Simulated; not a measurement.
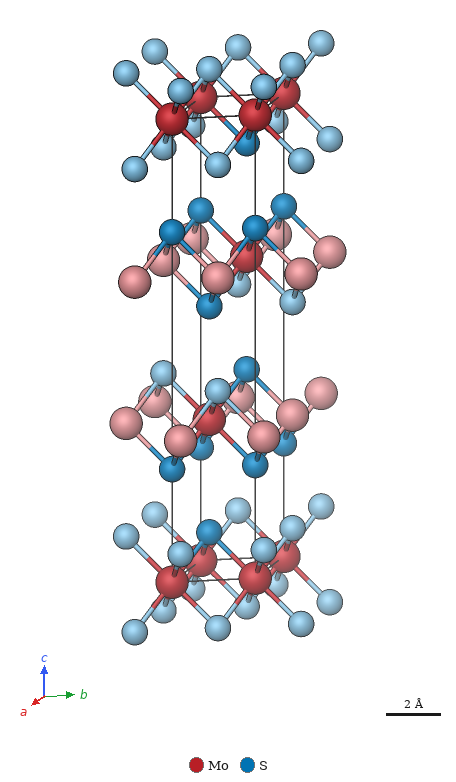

Figure 1. The starting structure (ball-and-stick view of the cell 3 times as large as that of the calculation, set on its symmetry axes, seen slightly off an axis; neighbours outside the cell are drawn fainter).

## MoS2: geometry relaxation (part 1 of 2)

MoS2 (R-3m, 3 atoms in the cell), computed with DFT PBE+D3(BJ), scalar-relativistic, plane waves, PAW, no spin polarisation.

The structure derives from an entry of the Crystallography Open Database.

**Output**
```
basis.fft_grid_basis auto: the FFT boxes are laid along the combinations [[1, -1, 0], [0, 1, 0], [0, -1, 1]] of the cell's own vectors, 3.142, 6.238 and 3.142 Å long. The dense box has 24×45×24 points. Along the cell's own vectors, as sized, it would have 45×45×45, 3.52 times as many. Of the 12 symmetry operations that the crystal satisfies within crystal.symmetry.tolerance (time reversal apart; of a slab, those that keep its plane) the dense box along the cell's own vectors carries 12, and the one as laid loses 8 of those. basis.fft_grid_basis: typed keeps the cell's own vectors: state it where this run's energies or levels are differenced outside the engine with another run's, or held beside a run that keeps those vectors. Those combinations have planes normal to reciprocal vector 3, as the cell's own vectors have. Each planar average written beside output.write_density, output.write_potential has a row for each plane of the box: 24. The volumetric files lie along those combinations, not along the cell's own vectors: a cube or XSF file states them, and fields.json those of NumPy files.
Engine: dft, aarch64-unknown-linux-gnu
Pseudopotentials: kind: paw
Pseudopotential: Mo, paw, valence charge 14, recommended cutoff 420 eV (normal), Mo.paw
Pseudopotential: S, paw, valence charge 6, recommended cutoff 420 eV (normal), S.paw
Functional definition: PBE
  parameter kappa = 0.804
  parameter beta = 0.06672455060314922
  exchange = pbe_x(kappa = kappa, mu = beta*pi^2/3)
  correlation = pbe_c(beta = beta)
Crystal: 3 atoms, lattice volume = 51.025 Å³
Basis set: ecut = 420 eV, 997 PW (Γ), FFT grids on a1−a2, a2, −a2+a3, exchange–correlation on 48×90×48 points (8 copies of the dense FFT grid, shifted against one another)
Bands: 17, of which v1, the nominal top of the filled ones, is band 13 counted from 1 (12 counted from 0)
Symmetry: 12 space group operations
Space group: R-3m (ITA 166), of the structure as read, at distance tolerance 3.7e-5 Å
k-points: 189 of 1728
Non-local potential: Mo, projectors of the file, l = 0: 3, l = 1: 2, l = 2: 2, l = 3: 1
Non-local potential: S, projectors of the file, l = 0: 2, l = 1: 2, l = 2: 2
PAW form: soft (Blöchl's): semilocal exchange-correlation on the pseudo side does not see the compensation charge
PAW one-centre angular grid: Mo, 590 points (default); XC on 64 Gauss nodes
PAW one-centre angular grid: S, 110 points (default); XC on 64 Gauss nodes
Initial density: superposition of atomic densities (neutral atoms: chi_scale 0, normalization atom), corrected by the library's trained network
Initial wavefunctions: pseudopotential atomic-orbital guess
Functional: x = pbe(κ = 0.804, μ = 0.2195149727645171), c = pbe(β = 0.06672455060314922)
SCF iter   1: F=—  HF=-6763.265618 eV  |F-HF|=—  |Δ(HF+E_count)|=         —  Δρ=5.09e-3  dr2=3.16e-2  ethr=1.77e-3  ⟨swp⟩=5.2  Hψ=17085  notcnv=0
preconditioner: auto → Kerker (q_TF=auto, 2.438 Å⁻¹)  [metal: Δε(μ)=0.015 eV  Ē_g=8.039 eV  σ=0.100 eV  W_gap=0.08  n_scr=16 (ndim 8)  ℏωp=22.1 eV  f_vac=0.002  D(μ)=1.07/eV (n_scr^D=2)]
SCF iter   2: F=—  HF=-6763.263351 eV  |F-HF|=—  |Δ(HF+E_count)|=   2.27e-3  Δρ=2.71e-3  dr2=1.09e-2  ethr=1.22e-4  ⟨swp⟩=1.0  Hψ=4725  notcnv=0
SCF iter   3: F=—  HF=-6763.262457 eV  |F-HF|=—  |Δ(HF+E_count)|=   8.94e-4  Δρ=4.39e-4  dr2=4.53e-4  ethr=4.19e-5  ⟨swp⟩=1.5  Hψ=3906  notcnv=0
SCF iter   4: F=—  HF=-6763.262386 eV  |F-HF|=—  |Δ(HF+E_count)|=   7.07e-5  Δρ=1.80e-4  dr2=2.19e-5  ethr=1.74e-6  ⟨swp⟩=2.0  Hψ=4423  notcnv=0
SCF iter   5: F=—  HF=-6763.262424 eV  |F-HF|=—  |Δ(HF+E_count)|=   3.82e-5  Δρ=5.50e-5  dr2=2.47e-6  ethr=8.43e-8  ⟨swp⟩=2.1  Hψ=4516  notcnv=0
SCF iter   6: F=—  HF=-6763.262426 eV  |F-HF|=—  |Δ(HF+E_count)|=   1.65e-6  Δρ=1.51e-5  dr2=1.22e-7  ethr=9.48e-9  ⟨swp⟩=2.0  Hψ=4783  notcnv=0
SCF iter   7: F=-6763.262426 eV  HF=-6763.262426 eV  |F-HF|=6.45e-9  |Δ(HF+E_count)|=   1.71e-7  Δρ=3.42e-6  dr2=6.73e-9  ethr=3.85e-10  ⟨swp⟩=9.7  Hψ=22597  notcnv=0
SCF 1 converged in 7 iterations: F = -6763.262426 eV  dr2 = 6.73e-9
  greatest PAW one-centre occupation: 0.998 electrons in one spin orbital (limit 2), on the Mo atom at site 0 (counted from 0), in its partial waves of l = 0
relax step   1: F+E_penalty+E_count = -6763.26242616 eV  Δ(F+E_penalty+E_count) = +0.000e0 eV  max|allowed force component| = 5.977e-2 eV/Å  Δτ_max = 0.0000 Å  P = -0.086 GPa  Ω = 51.025 Å³  (7 SCF iters, dr2 threshold 1.00e-7 eV, accepted)
Crystal: 3 atoms, lattice volume = 50.250 Å³
Basis set: ecut = 420 eV, 985 PW (Γ), FFT grids on a1−a2, a2, −a2+a3, exchange–correlation on 48×90×48 points (8 copies of the dense FFT grid, shifted against one another)
Initial density: handed on by an earlier stage of this run
Initial wavefunctions: those handed on with the density
iter 1 solved again at ethr=7.56e-6 eV; its pass at ethr=3.10e-3 eV (dr2=1.96e-3 eV) is discarded
SCF iter   1: F=—  HF=-6763.262893 eV  |F-HF|=—  |Δ(HF+E_count)|=         —  Δρ=1.58e-3  dr2=1.96e-3  ethr=7.56e-6  ⟨swp⟩=1.7  Hψ=18623  notcnv=0
preconditioner: auto → Kerker (q_TF=auto, 2.445 Å⁻¹)  [metal: Δε(μ)=0.019 eV  Ē_g=8.042 eV  σ=0.100 eV  W_gap=0.11  n_scr=16 (ndim 8)  ℏωp=22.2 eV  f_vac=0.001  D(μ)=0.99/eV (n_scr^D=2)]
SCF iter   2: F=—  HF=-6763.262642 eV  |F-HF|=—  |Δ(HF+E_count)|=   2.50e-4  Δρ=8.93e-4  dr2=6.91e-4  ethr=7.52e-6  ⟨swp⟩=1.0  Hψ=3213  notcnv=0
SCF iter   3: F=—  HF=-6763.262512 eV  |F-HF|=—  |Δ(HF+E_count)|=   1.31e-4  Δρ=1.85e-4  dr2=4.59e-5  ethr=2.66e-6  ⟨swp⟩=2.2  Hψ=4285  notcnv=0
SCF iter   4: F=—  HF=-6763.262519 eV  |F-HF|=—  |Δ(HF+E_count)|=   6.93e-6  Δρ=6.10e-5  dr2=1.95e-6  ethr=1.77e-7  ⟨swp⟩=2.0  Hψ=4469  notcnv=0
SCF iter   5: F=—  HF=-6763.262520 eV  |F-HF|=—  |Δ(HF+E_count)|=   1.23e-6  Δρ=1.27e-5  dr2=2.57e-7  ethr=7.51e-9  ⟨swp⟩=2.0  Hψ=4573  notcnv=0
SCF iter   6: F=-6763.262520 eV  HF=-6763.262520 eV  |F-HF|=4.91e-9  |Δ(HF+E_count)|=   1.33e-7  Δρ=2.50e-6  dr2=3.37e-9  ethr=8.59e-10  ⟨swp⟩=9.5  Hψ=22570  notcnv=0
SCF 2 converged in 6 iterations: F = -6763.262520 eV  dr2 = 3.37e-9
relax step   2: F+E_penalty+E_count = -6763.26252027 eV  Δ(F+E_penalty+E_count) = -9.411e-5 eV  max|allowed force component| = 5.474e-2 eV/Å  Δτ_max = 0.0218 Å  P = +0.146 GPa  Ω = 50.250 Å³  energy of the carried Pulay correction = +9.671e-5 eV  (6 SCF iters, dr2 threshold 2.23e-7 eV, rejected (line search))
Crystal: 3 atoms, lattice volume = 50.656 Å³
iter 1 solved again at ethr=2.17e-6 eV; its pass at ethr=3.10e-3 eV (dr2=5.64e-4 eV) is discarded
SCF iter   1: F=—  HF=-6763.263274 eV  |F-HF|=—  |Δ(HF+E_count)|=         —  Δρ=8.34e-4  dr2=4.96e-4  ethr=2.17e-6  ⟨swp⟩=2.0  Hψ=18523  notcnv=0
preconditioner: auto → Kerker (q_TF=auto, 2.441 Å⁻¹)  [metal: Δε(μ)=0.017 eV  Ē_g=8.030 eV  σ=0.100 eV  W_gap=0.10  n_scr=16 (ndim 8)  ℏωp=22.1 eV  f_vac=0.002  D(μ)=1.04/eV (n_scr^D=2)]
SCF iter   2: F=—  HF=-6763.263208 eV  |F-HF|=—  |Δ(HF+E_count)|=   6.63e-5  Δρ=4.70e-4  dr2=1.72e-4  ethr=1.91e-6  ⟨swp⟩=1.0  Hψ=3213  notcnv=0
SCF iter   3: F=—  HF=-6763.263173 eV  |F-HF|=—  |Δ(HF+E_count)|=   3.51e-5  Δρ=9.77e-5  dr2=1.44e-5  ethr=6.63e-7  ⟨swp⟩=2.4  Hψ=4384  notcnv=0
SCF iter   4: F=—  HF=-6763.263197 eV  |F-HF|=—  |Δ(HF+E_count)|=   2.42e-5  Δρ=3.99e-5  dr2=8.30e-7  ethr=5.53e-8  ⟨swp⟩=2.0  Hψ=4500  notcnv=0
SCF iter   5: F=—  HF=-6763.263197 eV  |F-HF|=—  |Δ(HF+E_count)|=   3.11e-7  Δρ=8.40e-6  dr2=1.22e-7  ethr=3.19e-9  ⟨swp⟩=2.1  Hψ=4586  notcnv=0
SCF iter   6: F=—  HF=-6763.263197 eV  |F-HF|=—  |Δ(HF+E_count)|=   3.92e-8  Δρ=2.06e-6  dr2=4.30e-9  ethr=4.70e-10  ⟨swp⟩=2.0  Hψ=4654  notcnv=0
SCF iter   7: F=—  HF=-6763.263197 eV  |F-HF|=—  |Δ(HF+E_count)|=   4.51e-9  Δρ=4.13e-7  dr2=1.38e-10  ethr=1.65e-11  ⟨swp⟩=2.0  Hψ=4926  notcnv=0
SCF iter   8: F=-6763.263197 eV  HF=-6763.263197 eV  |F-HF|=2.73e-12  |Δ(HF+E_count)|=  1.15e-10  Δρ=1.17e-7  dr2=1.73e-11  ethr=1.00e-12  ⟨swp⟩=6.0  Hψ=14650  notcnv=0
SCF 3 converged in 8 iterations: F = -6763.263197 eV  dr2 = 1.73e-11
relax step   3: F+E_penalty+E_count = -6763.26319746 eV  Δ(F+E_penalty+E_count) = -7.713e-4 eV  max|allowed force component| = 2.010e-3 eV/Å  Δτ_max = 0.0104 Å  P = +0.001 GPa  Ω = 50.656 Å³  energy of the carried Pulay correction = +4.586e-5 eV  (8 SCF iters, accepted)
Initial wavefunctions: pseudopotential atomic-orbital guess (no wavefunctions were taken with the density)
iter 1 solved again at ethr=1.74e-7 eV; its pass at ethr=3.10e-3 eV (dr2=4.54e-5 eV) is discarded
SCF iter   1: F=—  HF=-6763.263128 eV  |F-HF|=—  |Δ(HF+E_count)|=         —  Δρ=9.53e-6  dr2=6.74e-9  ethr=1.74e-7  ⟨swp⟩=3.2  Hψ=25991  notcnv=0
eigensolver tolerance schedule: the retry pair's looser diagonalisation over-reported the residual by 6725.18 of it (diagonalisation noise at 0.61 of the residual, at the tolerance the schedule requests for it); recorded, not acted on — ethr = c·dr2/N_el stays at c = 1.0e-1
preconditioner: auto → Kerker (q_TF=auto, 2.441 Å⁻¹)  [metal: Δε(μ)=0.017 eV  Ē_g=8.030 eV  σ=0.100 eV  W_gap=0.09  n_scr=16 (ndim 8)  ℏωp=22.1 eV  f_vac=0.002  D(μ)=1.04/eV (n_scr^D=2)]
SCF iter   2: F=—  HF=-6763.263153 eV  |F-HF|=—  |Δ(HF+E_count)|=   2.46e-5  Δρ=5.16e-6  dr2=1.87e-9  ethr=2.59e-11  ⟨swp⟩=3.2  Hψ=6937  notcnv=0
iter 3 did not close the SCF: its close was put off for the readings that it lacked (scf_convergence_deferred on its scf_iter line)
SCF iter   3: F=-6763.263153 eV  HF=-6763.263153 eV  |F-HF|=1.18e-11  |Δ(HF+E_count)|=   1.28e-9  Δρ=4.00e-7  dr2=2.21e-11  ethr=7.18e-12  ⟨swp⟩=3.0  Hψ=5664  notcnv=0
iter 4 did not close the SCF: its close was put off for the readings that it lacked (scf_convergence_deferred on its scf_iter line)
SCF iter   4: F=-6763.263153 eV  HF=-6763.263153 eV  |F-HF|=2.73e-12  |Δ(HF+E_count)|=  1.18e-11  Δρ=1.44e-7  dr2=4.62e-12  ethr=1.00e-12  ⟨swp⟩=1.0  Hψ=3213  notcnv=0
iter 5 did not close the SCF: its close was put off for the readings that it lacked (scf_convergence_deferred on its scf_iter line)
SCF iter   5: F=-6763.263153 eV  HF=-6763.263153 eV  |F-HF|=1.82e-12  |Δ(HF+E_count)|=  4.55e-12  Δρ=1.91e-8  dr2=1.99e-13  ethr=1.00e-12  ⟨swp⟩=1.0  Hψ=3213  notcnv=0
iter 6 did not close the SCF: its close was put off for the readings that it lacked (scf_convergence_deferred on its scf_iter line)
SCF iter   6: F=-6763.263153 eV  HF=-6763.263153 eV  |F-HF|=9.09e-13  |Δ(HF+E_count)|=  1.82e-12  Δρ=4.11e-9  dr2=1.11e-14  ethr=1.00e-12  ⟨swp⟩=1.0  Hψ=3213  notcnv=0
SCF iter   7: F=-6763.263153 eV  HF=-6763.263153 eV  |F-HF|=0.00e0  |Δ(HF+E_count)|=    0.00e0  Δρ=1.17e-9  dr2=9.97e-16  ethr=1.00e-12  ⟨swp⟩=3.0  Hψ=10267  notcnv=0
SCF 4 converged in 7 iterations: F = -6763.263153 eV  dr2 = 9.97e-16
relax step   4: F+E_penalty+E_count = -6763.26315278 eV  Δ(F+E_penalty+E_count) = +4.468e-5 eV  max|allowed force component| = 2.028e-3 eV/Å  Δτ_max = 0.0000 Å  P = +0.001 GPa  Ω = 50.656 Å³  stress off target by 1.60e-2 GPa  SCF on the basis re-selected at this cell (its energy is not comparable with the rows above)  (7 SCF iters)
```

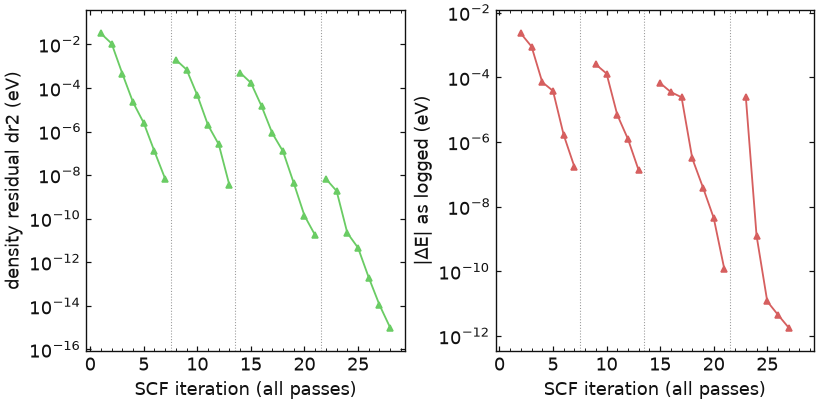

Figure 2. Convergence of the self-consistent field: density residual dr2 and size of the energy change against the SCF iteration. The dotted lines part the SCF passes of the relaxation: geometry steps, rejected trials and re-solves on a re-selected basis. The passes take 7, 6, 8 and 7 iterations.

Run time: the PBE+D3(BJ) cell relaxation behind this (3 atoms in its input) took 22 s of wall time on 2 threads of Arm Neoverse V1, with a peak memory of 0.45 GiB. Command: `dft run input.yaml --threads 2 --pin off --max-ram 5120MiB --backend cpu --events-out ev --progress --plain --runs-dir out`. The host was shared, and the program was a development build.
